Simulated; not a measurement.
**Run report: Cu$_{3}$Sn, single-point calculation (part 2 of 3)**

The same run, continued: Cu$_{3}$Sn (slab, 24 atoms in the cell); DFT PBE, scalar-relativistic, plane waves, PAW, no spin polarisation; cutoff 420 eV, 8×6×1 k-mesh, Gaussian smearing of 0.1 eV. The structure derives from an entry of the Crystallography Open Database. It belongs to a series of runs on one base structure; here: (0 0 1) slab cut from the bulk.

### Output, continued
```
  k-point 1: bands = ["-106.8570", "-106.8570", "-106.8553", "-106.8553", "-106.8505", "-106.8489", "-106.8483", "-106.8483", "-106.8470", "-106.8458", "-106.8234", "-106.8231", "-106.5389", "-106.5389", "-106.5377", "-106.5377", "-106.2759", "-106.2759", "-64.2609", "-64.2609", "-64.2606", "-64.2538", "-64.2534", "-64.2534", "-64.2494", "-64.2494", "-64.2470", "-64.2468", "-64.2465", "-64.2437", "-64.2418", "-64.2412", "-64.2406", "-64.2384", "-64.2355", "-64.2310", "-64.2273", "-64.2273", "-64.2206", "-64.2206",
      "-64.2126", "-64.2126", "-64.2103", "-64.2070", "-64.1980", "-64.1980", "-64.1975", "-64.1960", "-64.1960", "-64.1960", "-64.1891", "-64.1874", "-64.1670", "-64.1643", "-63.9490", "-63.9490", "-63.9466", "-63.9466", "-63.9369", "-63.9368", "-63.9244", "-63.9244", "-63.8736", "-63.8736", "-63.8666", "-63.8665", "-63.7430", "-63.7430", "-63.6490", "-63.6490", "-63.5862", "-63.5862", "-15.5506", "-15.5494", "-15.5463", "-15.5458", "-15.5457", "-15.5433", "-15.5428", "-15.5401",
      "-15.5334", "-15.5328", "-15.5055", "-15.5055", "-15.5010", "-15.5004", "-15.4952", "-15.4951", "-15.4887", "-15.4886", "-15.4834", "-15.4834", "-15.1857", "-15.1857", "-15.1652", "-15.1652", "-15.1471", "-15.1471", "-15.1163", "-15.1163", "-15.1142", "-15.1142", "-4.8060", "-4.3551", "-3.1357", "-2.7193", "-2.1267", "-2.1021", "-0.5221", "-0.0842", "0.4690", "0.6288", "0.8467", "1.2580", "1.4700", "1.5893", "1.7398", "1.7417", "1.7851", "1.7884",
      "1.8839", "1.8942", "1.9058", "2.0274", "2.0312", "2.0667", "2.0677", "2.1003", "2.1488", "2.1881", "2.2235", "2.2632", "2.2867", "2.2944", "2.3043", "2.3588", "2.3704", "2.3768", "2.4928", "2.4941", "2.5107", "2.5136", "2.6074", "2.6200", "2.6843", "2.7418", "2.7430", "2.7829", "2.8186", "2.8320", "2.8553", "2.8965", "2.9185", "2.9374", "2.9395", "2.9592", "2.9983", "3.0057", "3.0678", "3.0679",
      "3.0819", "3.0863", "3.1512", "3.1523", "3.2021", "3.2063", "3.2299", "3.2704", "3.2906", "3.2961", "3.3204", "3.3410", "3.3539", "3.3717", "3.3790", "3.3906", "3.4174", "3.4447", "3.5211", "3.5868", "3.5920", "3.6045", "3.6359", "3.6595", "3.6650", "3.6862", "3.7030", "3.7092", "3.7296", "3.7479", "3.7647", "3.8064", "3.8117", "3.8261", "3.8447", "3.8713", "3.9123", "3.9609", "4.0679", "4.0916",
      "4.1055", "4.2055", "4.3713", "4.5302", "4.7360", "4.8263", "5.0102", "5.2072", "5.6546", "5.7907", "6.0158", "6.1176", "6.3959", "6.8018", "7.2507", "7.2735", "7.4560", "7.5862", "7.9157", "8.2214", "8.3445", "8.3619", "8.5124", "8.6991", "9.0216", "9.0531", "9.2772", "9.3147", "9.5548", "9.9244", "10.0920", "10.1750", "10.4803", "10.5744", "10.5882", "10.7358", "10.7785", "11.1736", "11.1804", "11.3086",
      "11.4199", "11.4617", "11.7063", "12.3435", "12.5192", "12.6063", "12.6155", "12.8486", "12.9088", "13.0594", "13.3511", "13.3567", "13.4078", "13.4184", "13.6783", "13.6966"]
  k-point 2: bands = ["-106.8567", "-106.8567", "-106.8555", "-106.8555", "-106.8502", "-106.8493", "-106.8482", "-106.8482", "-106.8468", "-106.8461", "-106.8233", "-106.8231", "-106.5387", "-106.5387", "-106.5379", "-106.5379", "-106.2759", "-106.2759", "-64.2606", "-64.2606", "-64.2594", "-64.2555", "-64.2535", "-64.2534", "-64.2498", "-64.2497", "-64.2460", "-64.2456", "-64.2456", "-64.2442", "-64.2422", "-64.2422", "-64.2401", "-64.2380", "-64.2335", "-64.2315", "-64.2289", "-64.2287", "-64.2205", "-64.2205",
      "-64.2099", "-64.2099", "-64.2054", "-64.2033", "-64.1999", "-64.1999", "-64.1971", "-64.1971", "-64.1971", "-64.1962", "-64.1930", "-64.1926", "-64.1658", "-64.1644", "-63.9487", "-63.9487", "-63.9469", "-63.9469", "-63.9343", "-63.9342", "-63.9267", "-63.9266", "-63.8724", "-63.8724", "-63.8681", "-63.8681", "-63.7430", "-63.7430", "-63.6490", "-63.6490", "-63.5862", "-63.5862", "-15.5478", "-15.5465", "-15.5464", "-15.5452", "-15.5435", "-15.5431", "-15.5426", "-15.5424",
      "-15.5352", "-15.5351", "-15.5049", "-15.5049", "-15.4994", "-15.4990", "-15.4936", "-15.4936", "-15.4895", "-15.4893", "-15.4833", "-15.4833", "-15.1855", "-15.1855", "-15.1652", "-15.1651", "-15.1472", "-15.1472", "-15.1144", "-15.1144", "-15.1141", "-15.1141", "-4.4034", "-3.9707", "-2.9510", "-2.9068", "-2.5192", "-2.4644", "-0.7875", "-0.4633", "0.1340", "0.1599", "0.7052", "1.2613", "1.4347", "1.4909", "1.6558", "1.6956", "1.7231", "1.8367",
      "2.0049", "2.0202", "2.0371", "2.0441", "2.0769", "2.0996", "2.1421", "2.1491", "2.1582", "2.2304", "2.2312", "2.2390", "2.2485", "2.2789", "2.3688", "2.3720", "2.4133", "2.4154", "2.4199", "2.4603", "2.5564", "2.5992", "2.6026", "2.6284", "2.6857", "2.6998", "2.7074", "2.7257", "2.7794", "2.7878", "2.8387", "2.8444", "2.8822", "2.8983", "2.9032", "2.9159", "2.9620", "3.0086", "3.0519", "3.1000",
      "3.1000", "3.1026", "3.1297", "3.1520", "3.1863", "3.1908", "3.2070", "3.2673", "3.2784", "3.2918", "3.3303", "3.3448", "3.3472", "3.3676", "3.3736", "3.3894", "3.3992", "3.4012", "3.4820", "3.4827", "3.5667", "3.5747", "3.5877", "3.6151", "3.6250", "3.6346", "3.6422", "3.6536", "3.6846", "3.6892", "3.7461", "3.7466", "3.7709", "3.8025", "3.8682", "3.8726", "3.9164", "3.9276", "4.0005", "4.0016",
      "4.0539", "4.2141", "4.3474", "4.6042", "5.1072", "5.2341", "5.7139", "5.8559", "6.0131", "6.1618", "6.7657", "6.8044", "7.1225", "7.2412", "7.5146", "7.6013", "7.6218", "7.6535", "7.6744", "8.0494", "8.1173", "8.3470", "8.5964", "8.7188", "9.0419", "9.0507", "9.0869", "9.1555", "9.4595", "9.8761", "9.9813", "10.0669", "10.2326", "10.3113", "10.3342", "10.6566", "10.8289", "10.9231", "10.9380", "11.1301",
      "11.2996", "11.5156", "11.5607", "11.8842", "12.0424", "12.1849", "12.2933", "12.5071", "12.6563", "12.7529", "13.0777", "13.1230", "13.4023", "13.5114", "13.5475", "13.6994"]
  k-point 19: bands = ["-106.8560", "-106.8560", "-106.8557", "-106.8557", "-106.8488", "-106.8488", "-106.8481", "-106.8481", "-106.8478", "-106.8478", "-106.8234", "-106.8234", "-106.5385", "-106.5385", "-106.5381", "-106.5381", "-106.2759", "-106.2759", "-64.2639", "-64.2639", "-64.2575", "-64.2575", "-64.2511", "-64.2511", "-64.2508", "-64.2508", "-64.2446", "-64.2446", "-64.2433", "-64.2433", "-64.2382", "-64.2382", "-64.2371", "-64.2371", "-64.2331", "-64.2331", "-64.2305", "-64.2305", "-64.2237", "-64.2237",
      "-64.2149", "-64.2149", "-64.2031", "-64.2031", "-64.2002", "-64.2002", "-64.1994", "-64.1994", "-64.1977", "-64.1976", "-64.1870", "-64.1869", "-64.1652", "-64.1652", "-63.9481", "-63.9481", "-63.9478", "-63.9478", "-63.9319", "-63.9319", "-63.9288", "-63.9288", "-63.8718", "-63.8718", "-63.8690", "-63.8690", "-63.7427", "-63.7426", "-63.6492", "-63.6492", "-63.5861", "-63.5861", "-15.5442", "-15.5442", "-15.5428", "-15.5428", "-15.5424", "-15.5424", "-15.5379", "-15.5379",
      "-15.5275", "-15.5275", "-15.5005", "-15.5005", "-15.4979", "-15.4979", "-15.4975", "-15.4975", "-15.4927", "-15.4927", "-15.4827", "-15.4827", "-15.1786", "-15.1786", "-15.1693", "-15.1693", "-15.1462", "-15.1462", "-15.1186", "-15.1186", "-15.1052", "-15.1052", "-2.5710", "-2.5710", "-2.3264", "-2.3264", "-1.5525", "-1.5525", "-0.7021", "-0.7021", "-0.2641", "-0.2641", "0.7598", "0.7598", "0.8445", "0.8445", "1.2136", "1.2136", "1.3310", "1.3310",
      "1.6574", "1.6574", "1.8236", "1.8236", "1.8785", "1.8785", "2.1198", "2.1198", "2.1415", "2.1415", "2.2888", "2.2888", "2.3426", "2.3426", "2.3707", "2.3707", "2.3791", "2.3791", "2.4304", "2.4304", "2.5091", "2.5092", "2.5640", "2.5640", "2.5711", "2.5711", "2.6772", "2.6772", "2.7440", "2.7440", "2.8462", "2.8463", "2.8526", "2.8526", "2.9158", "2.9158", "2.9264", "2.9264", "2.9674", "2.9674",
      "3.0365", "3.0365", "3.1265", "3.1265", "3.1285", "3.1285", "3.1685", "3.1685", "3.2590", "3.2590", "3.3007", "3.3007", "3.3366", "3.3366", "3.3815", "3.3815", "3.4164", "3.4164", "3.4569", "3.4569", "3.4951", "3.4951", "3.5230", "3.5230", "3.5560", "3.5560", "3.6031", "3.6031", "3.7279", "3.7279", "3.8283", "3.8283", "3.8394", "3.8394", "3.8837", "3.8837", "3.8980", "3.8980", "3.9343", "3.9343",
      "3.9992", "3.9992", "4.0338", "4.0338", "4.2166", "4.2166", "4.3264", "4.3264", "4.5507", "4.5507", "4.8893", "4.8893", "5.5859", "5.5859", "5.9820", "5.9820", "6.5767", "6.5767", "7.8010", "7.8010", "8.7588", "8.7588", "9.5105", "9.5105", "10.4316", "10.4316", "10.5870", "10.5870", "10.5921", "10.5921", "10.7723", "10.7723", "11.3388", "11.3388", "11.6651", "11.6651", "11.6926", "11.6926", "12.0838", "12.0838",
      "12.6396", "12.6396", "12.8287", "12.8287", "12.8984", "12.8984", "13.2889", "13.2889", "13.3735", "13.3735", "13.4447", "13.4447", "14.0176", "14.0176", "14.1678", "14.1678"]
```

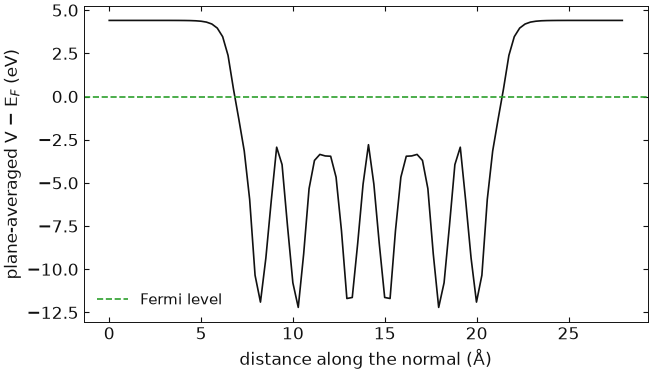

**Figure 1.** Plane average of the electrostatic potential energy of an electron across the cell, from the Fermi level. The vacuum level lies 4.41 eV above the Fermi level.

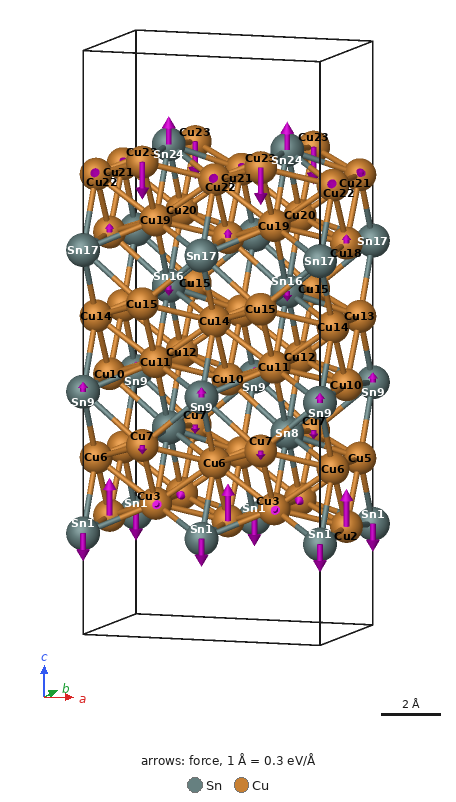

**Figure 2.** Forces on the atoms as pink arrows (ball-and-stick view of the 2 × 1 repeat of the cell, with the vacuum cut short, seen slightly off an axis; atoms are numbered from 1 in the order of the input); the smallest are left out. The largest act on Cu2, Cu23 (0.39 eV/Å); Sn1, Sn24 (0.29 eV/Å). The geometry is not a stationary point of this energy.

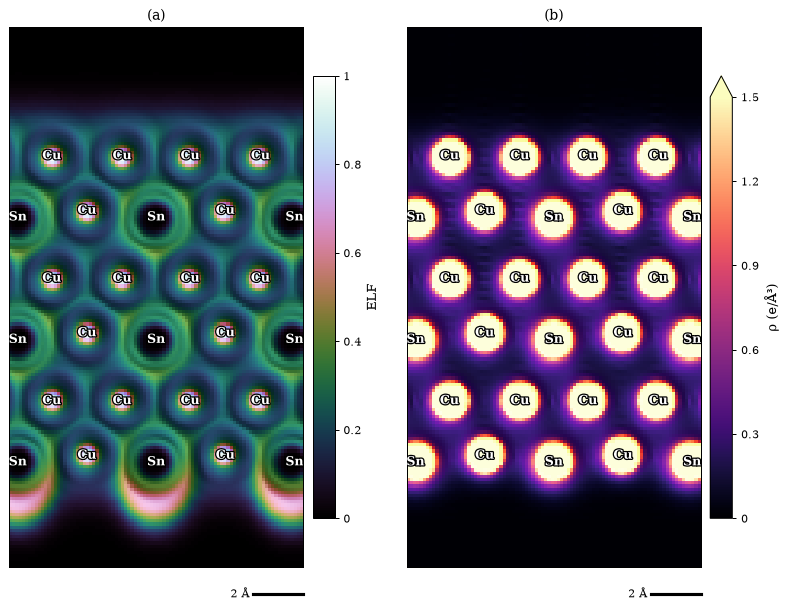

**Figure 3.** (a) electron localisation function; (b) valence charge density (pseudo) on the (100) plane of the calculation cell, a cut from vacuum to vacuum. Atoms in the plane: Sn and Cu. Cu–Cu (2.60 Å): ρ at the midpoint is about 0.24 e/Å³; the ELF is about 0.20 at the midpoint (no localised pair between them). Cu–Cu (2.72 Å): ρ is about 0.26 e/Å³ halfway, with its minimum of 0.2 e/Å³ about 1.5 Å from Cu; the ELF is about 0.25 at the midpoint (no localised pair between them). Cu–Sn (2.78 Å): ρ is about 0.27 e/Å³ halfway; the ELF is about 0.40 at the midpoint, which marks nearly free electrons, as in a simple metal. Cu–Cu (2.82 Å): the density is about 0.2 e/Å³ at the midpoint; the ELF is about 0.20 at the midpoint; no shared electron pair. The density dies away to nearly zero in the vacuum. The strong features right at Cu lie inside the PAW spheres (semicore, d or f shells) and say nothing about bonding. In a PAW calculation such maps are meaningful between the atoms, not at the nuclei.

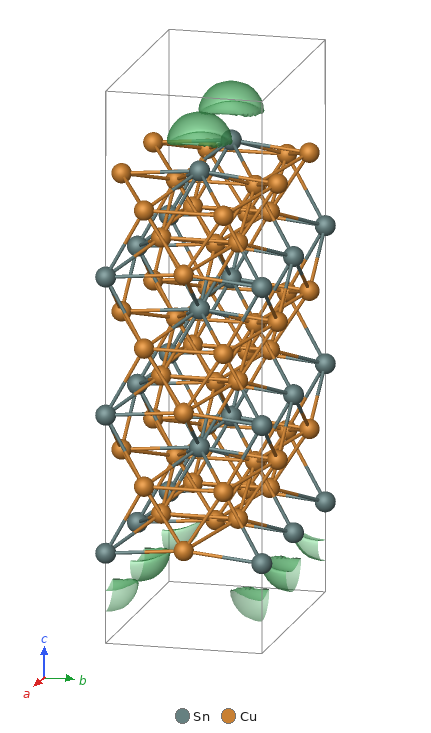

**Figure 4.** Isosurface of the electron localisation function at 0.55 (green), seen slightly off an axis. Core shells and regions of very low density are left out. Sticks mark near contacts. Counts are for one cell; the picture repeats the cell along the surface.  Values along some short contacts: Cu–Cu (2.60 Å): the ELF is about 0.20 at the midpoint (no shared electron pair).

The run was set up as follows.

### Input file
```yaml
crystal:
  lattice:
    - [4.3031622965, 0.0, 0.0]
    - [0.0, 5.5439868244, 0.0]
    - [0.0, 0.0, 28.2222682406]
  atoms:
    - { symbol: Sn, position: [0.0, 0.0, 0.2657475982] }
    - { symbol: Cu, position: [0.0, 0.5, 0.2751746229] }
    - { symbol: Cu, position: [0.5, 0.254235996, 0.299514851] }
    - { symbol: Cu, position: [0.5, 0.745764004, 0.299514851] }
    - { symbol: Cu, position: [0.0, 0.754235996, 0.3527059977] }
    - { symbol: Cu, position: [0.0, 0.245764004, 0.3527059977] }
    - { symbol: Cu, position: [0.5, 0.0, 0.3770462258] }
    - { symbol: Sn, position: [0.5, 0.5, 0.3864732505] }
    - { symbol: Sn, position: [0.0, 0.0, 0.4396371738] }
    - { symbol: Cu, position: [0.0, 0.5, 0.4490641986] }
    - { symbol: Cu, position: [0.5, 0.254235996, 0.4734044266] }
    - { symbol: Cu, position: [0.5, 0.745764004, 0.4734044266] }
    - { symbol: Cu, position: [0.0, 0.754235996, 0.5265955734] }
    - { symbol: Cu, position: [0.0, 0.245764004, 0.5265955734] }
    - { symbol: Cu, position: [0.5, 0.0, 0.5509358014] }
    - { symbol: Sn, position: [0.5, 0.5, 0.5603628262] }
    - { symbol: Sn, position: [0.0, 0.0, 0.6135267495] }
    - { symbol: Cu, position: [0.0, 0.5, 0.6229537742] }
    - { symbol: Cu, position: [0.5, 0.254235996, 0.6472940023] }
    - { symbol: Cu, position: [0.5, 0.745764004, 0.6472940023] }
    - { symbol: Cu, position: [0.0, 0.754235996, 0.700485149] }
    - { symbol: Cu, position: [0.0, 0.245764004, 0.700485149] }
    - { symbol: Cu, position: [0.5, 0.0, 0.7248253771] }
    - { symbol: Sn, position: [0.5, 0.5, 0.7342524018] }
basis:
  ecutwfc: 420
kpoints:
  mp_grid: { grid: [8, 6, 1] }
hamiltonian:
  xc: pbe
scf:
  occupations: { method: gaussian, width: 0.1 }
output:
  forces: true
  stress: true
  eigenvalues: true
  write_density: true
  write_potential: true
  elf: true
  volumetric_format: npy
efield:
  axis: 3
  dipole_correction: true
  ramp_width: 0.04
```

Run as:
```bash
dft run input.yaml --threads 4 --pin off --max-ram 10240MiB --backend cpu --events-out ev --progress --plain --runs-dir out
```

Timing: the PBE single point behind this (24 atoms in its input) took 64 s of wall time on 4 threads of AMD EPYC 9R45 (Zen 5), with a peak memory of 4.7 GiB. The host was shared with other jobs. The program was a development build.
